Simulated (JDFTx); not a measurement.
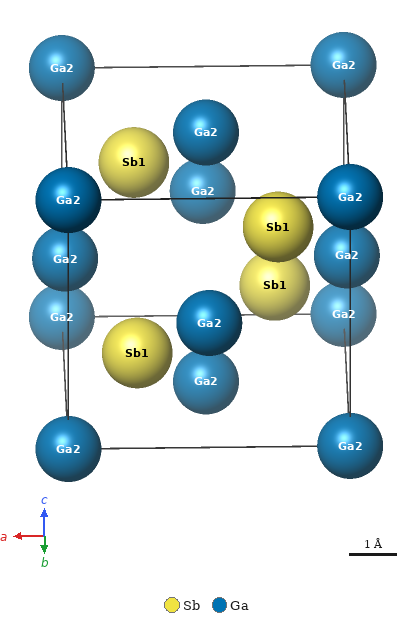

**Figure 1.** The input geometry (spheres-only view of the cell 4 times as large as that of the calculation, set on its symmetry axes, seen at an oblique angle; atoms are numbered from 1 in the order of the input).

**Electronic-structure run of GaSb**

The run: band-structure run of GaSb (2 atoms in the cell). Method and program: Kohn-Sham DFT of a periodic cell, PBEsol, PseudoDojo-SR-PBEsol-0.4.1-standard, no spin polarisation (JDFTx 1.7.0 (patched build)).

The structure derives from an entry of the Crystallography Open Database.

**The program's output**
```
*************** JDFTx 1.7.0 (patched build) ***************

Input parsed successfully to the following command list (including defaults):
[... the input with its defaults ...]

---------- Initializing the Grid ----------
R =
[            0      5.78067      5.78067  ]
[      5.78067            0      5.78067  ]
[      5.78067      5.78067            0  ]
unit cell volume = 386.336
G =
[  -0.543465   0.543465   0.543465  ]
[   0.543465  -0.543465   0.543465  ]
[   0.543465   0.543465  -0.543465  ]
Minimum fftbox size, Smin = [  68  68  68  ]
Chosen fftbox size, S = [  70  70  70  ]

---------- Initializing tighter grid for wavefunction operations ----------
R =
[            0      5.78067      5.78067  ]
[      5.78067            0      5.78067  ]
[      5.78067      5.78067            0  ]
unit cell volume = 386.336
G =
[  -0.543465   0.543465   0.543465  ]
[   0.543465  -0.543465   0.543465  ]
[   0.543465   0.543465  -0.543465  ]
Minimum fftbox size, Smin = [  48  48  48  ]
Chosen fftbox size, S = [  48  48  48  ]

---------- Exchange Correlation functional ----------
Initalized PBEsol GGA exchange.
Initalized PBEsol GGA correlation.

---------- Setting up pseudopotentials ----------
Width of ionic core gaussian charges (only for fluid interactions / plotting) set to 0

Reading pseudopotential file 'pseudo/Sb.upf':
  'Sb' pseudopotential, 'PBESOL' functional
  Generated using ONCVPSP code by D. R. Hamann
  15 valence electrons, 3 orbitals, 6 projectors, 1001 radial grid points, with lMax = 2
    4D    l: 2   occupation: 10.0   eigenvalue: -1.229265
    5S    l: 0   occupation:  2.0   eigenvalue: -0.473197
    5P    l: 1   occupation:  3.0   eigenvalue: -0.178030
  Core radius for overlap checks: 2.05 bohrs.

Reading pseudopotential file 'pseudo/Ga.upf':
  'Ga' pseudopotential, 'PBESOL' functional
  Generated using ONCVPSP code by D. R. Hamann
  13 valence electrons, 3 orbitals, 6 projectors, 1001 radial grid points, with lMax = 2
    3D    l: 2   occupation: 10.0   eigenvalue: -0.704192
    4S    l: 0   occupation:  2.0   eigenvalue: -0.329374
    4P    l: 1   occupation:  1.0   eigenvalue: -0.094479
  Core radius for overlap checks: 1.84 bohrs.

Initialized 2 species with 2 total atoms.

Folded 50 k-points by 1x1x1 to 50 k-points.

---------- Setting up k-points, bands, fillings ----------
No reducable k-points.
Computing the number of bands and number of electrons
Calculating initial fillings.
nElectrons:  28.000000   nBands: 21   nStates: 50

----- Setting up reduced wavefunction bases (one per k-point) -----
average nbasis = 4668.460 , ideal nbasis = 4668.195

---------- Setting up ewald sum ----------
Optimum gaussian width for ewald sums = 2.625481 bohr.
Real space sum over 1331 unit cells with max indices [  5  5  5  ]
Reciprocal space sum over 2197 terms with max indices [  6  6  6  ]

---------- Allocating electronic variables ----------
Reading n from file 'run.n' ... done
Initializing wave functions:  linear combination of atomic orbitals
Note: number of bands (21) exceeds available atomic orbitals (18)

----------- Band structure minimization -------------
Minimization will be done independently for each quantum number.

---- Minimization of quantum number:     0  [ +0.0000000 +0.0000000 +0.0000000 ]  0.040000000 ----
BandDavidson: Iter:   0  Eband: -0.009860268509146
BandDavidson: Iter:   1  Eband: -0.033456638192099  dEband: -2.359637e-02
BandDavidson: Iter:   2  Eband: -0.037485032795394  dEband: -4.028395e-03
BandDavidson: Iter:   3  Eband: -0.039101115575705  dEband: -1.616083e-03
[... 680 lines of inner loops ...]
BandDavidson: Iter:   9  Eband: -0.023724833199647  dEband: -1.739158e-06
BandDavidson: Iter:  10  Eband: -0.023725677588994  dEband: -8.443893e-07
BandDavidson: Converged (dEband<1.000000e-06)
	FillingsUpdate:  mu: +0.302704477  nElectrons: 28.000000
WARNING: these k-points are no uniform mesh, so that mu and the fillings of partly filled bands are only those of these points: take mu from the calculation that made the density or potential.

Dumping 'bands.eigStats' ...
	eMin: -0.756349 at state 49 ( [ +0.500000 +0.000000 +0.500000 ] spin 0 )
	HOMO: +0.300638 at state 20 ( [ +0.000000 +0.000000 +0.000000 ] spin 0 )
	mu  : +0.302704
	LUMO: +0.313431 at state 26 ( [ +0.500000 +0.500000 +0.500000 ] spin 0 )
	eMax: +0.747476 at state 46 ( [ -0.375000 +0.250000 -0.375000 ] spin 0 )
	HOMO-LUMO gap: +0.012793
	Optical gap  : +0.034135 at state 19 ( [ +0.046875 +0.046875 +0.093750 ] spin 0 )
Done!
```

The run was set up as follows.

**Input**
```
lattice \
    0.0000000000     5.7806722152     5.7806722152 \
    5.7806722152     0.0000000000     5.7806722152 \
    5.7806722152     5.7806722152     0.0000000000
coords-type Cartesian
ion Sb     8.6710083228     8.6710083228     8.6710083228 1
ion Ga     0.0000000000     0.0000000000     0.0000000000 1

ion-species pseudo/Sb.upf
ion-species pseudo/Ga.upf
elec-cutoff 40 320
elec-ex-corr gga-PBEsol
elec-smearing Fermi 0.0018374661
elec-n-bands 21
electronic-minimize nIterations 30 energyDiffThreshold 1e-06
davidson-band-ratio 1.3
forces-output-coords Cartesian
include path.kpoints
symmetries none
fix-electron-density run.$VAR

dump-name bands.$VAR
dump End Ecomponents EigStats BandEigs Kpoints Forces
```

**File path.kpoints**
```
kpoint +0.0000000000 +0.0000000000 +0.0000000000 0.020000000000
kpoint +0.0714285714 +0.0000000000 +0.0714285714 0.020000000000
kpoint +0.1428571429 +0.0000000000 +0.1428571429 0.020000000000
kpoint +0.2142857143 +0.0000000000 +0.2142857143 0.020000000000
kpoint +0.2857142857 +0.0000000000 +0.2857142857 0.020000000000
kpoint +0.3571428571 +0.0000000000 +0.3571428571 0.020000000000
kpoint +0.4285714286 +0.0000000000 +0.4285714286 0.020000000000
kpoint +0.5000000000 +0.0000000000 +0.5000000000 0.020000000000
kpoint +0.5000000000 +0.0833333333 +0.5833333333 0.020000000000
kpoint +0.5000000000 +0.1666666667 +0.6666666667 0.020000000000
kpoint +0.5000000000 +0.2500000000 +0.7500000000 0.020000000000
kpoint +0.4375000000 +0.3125000000 +0.7500000000 0.020000000000
kpoint +0.3750000000 +0.3750000000 +0.7500000000 0.020000000000
kpoint +0.3281250000 +0.3281250000 +0.6562500000 0.020000000000
kpoint +0.2812500000 +0.2812500000 +0.5625000000 0.020000000000
kpoint +0.2343750000 +0.2343750000 +0.4687500000 0.020000000000
kpoint +0.1875000000 +0.1875000000 +0.3750000000 0.020000000000
kpoint +0.1406250000 +0.1406250000 +0.2812500000 0.020000000000
kpoint +0.0937500000 +0.0937500000 +0.1875000000 0.020000000000
kpoint +0.0468750000 +0.0468750000 +0.0937500000 0.020000000000
kpoint +0.0000000000 +0.0000000000 +0.0000000000 0.020000000000
kpoint +0.0833333333 +0.0833333333 +0.0833333333 0.020000000000
kpoint +0.1666666667 +0.1666666667 +0.1666666667 0.020000000000
kpoint +0.2500000000 +0.2500000000 +0.2500000000 0.020000000000
kpoint +0.3333333333 +0.3333333333 +0.3333333333 0.020000000000
kpoint +0.4166666667 +0.4166666667 +0.4166666667 0.020000000000
kpoint +0.5000000000 +0.5000000000 +0.5000000000 0.020000000000
kpoint +0.5250000000 +0.4500000000 +0.5250000000 0.020000000000
kpoint +0.5500000000 +0.4000000000 +0.5500000000 0.020000000000
kpoint +0.5750000000 +0.3500000000 +0.5750000000 0.020000000000
kpoint +0.6000000000 +0.3000000000 +0.6000000000 0.020000000000
kpoint +0.6250000000 +0.2500000000 +0.6250000000 0.020000000000
kpoint +0.5625000000 +0.2500000000 +0.6875000000 0.020000000000
kpoint +0.5000000000 +0.2500000000 +0.7500000000 0.020000000000
kpoint +0.5000000000 +0.2916666667 +0.7083333333 0.020000000000
kpoint +0.5000000000 +0.3333333333 +0.6666666667 0.020000000000
kpoint +0.5000000000 +0.3750000000 +0.6250000000 0.020000000000
kpoint +0.5000000000 +0.4166666667 +0.5833333333 0.020000000000
kpoint +0.5000000000 +0.4583333333 +0.5416666667 0.020000000000
kpoint +0.5000000000 +0.5000000000 +0.5000000000 0.020000000000
kpoint +0.4791666667 +0.4791666667 +0.5416666667 0.020000000000
kpoint +0.4583333333 +0.4583333333 +0.5833333333 0.020000000000
kpoint +0.4375000000 +0.4375000000 +0.6250000000 0.020000000000
kpoint +0.4166666667 +0.4166666667 +0.6666666667 0.020000000000
kpoint +0.3958333333 +0.3958333333 +0.7083333333 0.020000000000
kpoint +0.3750000000 +0.3750000000 +0.7500000000 0.020000000000
kpoint +0.6250000000 +0.2500000000 +0.6250000000 0.020000000000
kpoint +0.5833333333 +0.1666666667 +0.5833333333 0.020000000000
kpoint +0.5416666667 +0.0833333333 +0.5416666667 0.020000000000
kpoint +0.5000000000 +0.0000000000 +0.5000000000 0.020000000000
```

Run as:
```bash
jdftx -c 1 -i bands.in -o bands.out
```

**Key numbers**

| quantity | value |
| --- | --- |
| outcome | converged |
| space group (tolerance 0.01 Å) | F-43m (216) |
| electrons treated | 28 |
| Fermi energy | 8.232 eV |
| gap on the band path | 0.00 eV |
| hardware | 1 thread of AMD EPYC (Zen 3), 128 GiB of memory available, shared host |
| wall time | 65 s |
| peak memory | 0.16 GiB |
